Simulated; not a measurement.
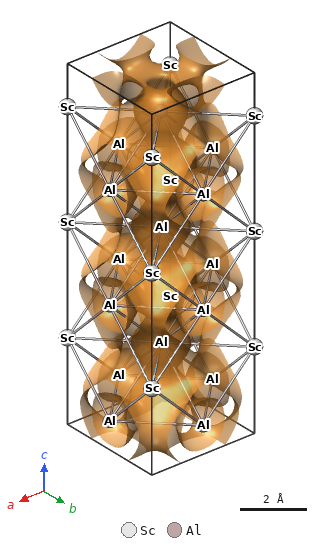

The picture shows: ScAl3. Isosurface of the ELF at 0.55 (orange), seen at an oblique angle. Only the valence region is drawn (cores and ρ < 0.01 e/Å³ removed). Sticks mark near contacts.

Space group P4mm; a cell that goes back to a database of computed crystals (as listed there, or changed since), not necessarily the ambient phase; not relaxed (largest force 1.3 eV/Å); computed pressure about −2 GPa in this cell.

These are results of DFT PBEsol, scalar-relativistic, plane waves, PAW, not measurements.

In a PAW calculation such maps are meaningful between the atoms, not at the nuclei.

The calculation's input:

```
crystal:
  lattice:
    - [0.0, -4.0712986162, 0.0]
    - [0.0, 0.0, -4.0712986162]
    - [12.7138958485, 0.0, 0.0]
  atoms:
    - { symbol: Sc, position: [0.0, 0.0, 0.2401522266] }
    - { symbol: Sc, position: [0.0, 0.0, 0.5603765438] }
    - { symbol: Sc, position: [0.0, 0.0, 0.8806008609] }
    - { symbol: Al, position: [1.0, 0.5, 0.0800400681] }
    - { symbol: Al, position: [1.0, 0.5, 0.4002643852] }
    - { symbol: Al, position: [1.0, 0.5, 0.7204887023] }
    - { symbol: Al, position: [0.5, 0.5, 0.2401522266] }
    - { symbol: Al, position: [0.5, 0.5, 0.5603765438] }
    - { symbol: Al, position: [0.5, 0.5, 0.8806008609] }
    - { symbol: Al, position: [0.5, 1.0, 0.0800400681] }
    - { symbol: Al, position: [0.5, 1.0, 0.4002643852] }
    - { symbol: Al, position: [0.5, 1.0, 0.7204887023] }
basis:
  ecutwfc: 420
kpoints:
  mp_grid: { grid: [12, 12, 4] }
hamiltonian:
  xc: pbesol
scf:
  occupations: { method: gaussian, width: 0.15 }
output:
  forces: true
  stress: true
  eigenvalues: true
  write_density: true
  write_potential: true
  elf: true
  volumetric_format: npy
```

Launched as:

```sh
dft run input.yaml --threads 2 --pin off --max-ram 5120MiB --backend cpu --events-out ev --progress --plain --runs-dir out
```

Below, planes, directions and counts refer to the conventional cell (a = 4.07 Å, b = 4.07 Å, c = 12.71 Å, α = 90.00°, β = 90.00°, γ = 90.00°).

Question: What do the ELF domains correspond to?

Answer: The surface consists of one network that runs through the whole crystal, counted in one cell of 12 atoms. Regions shared between cells count once.

Values along some short contacts:
Sc–Al (2.88 Å): the ELF peaks at about 0.60 in the valence shell of Al, 1.0 Å from its nucleus, and is about 0.30 at the midpoint: no localised pair shows between them. Al–Al (2.88 Å): the ELF peaks at about 0.70 between the atoms.

Question: Does the calculation make it a metal, or give it a gap?

Answer: It is gapless in this calculation (a metal or semimetal).

Timing: the PBEsol single point behind this (12 atoms in its input) took 49 s (wall time) on 2 threads of Arm Neoverse V1, with a peak memory of 0.79 GiB. The host was shared with other jobs. The program was a development build.
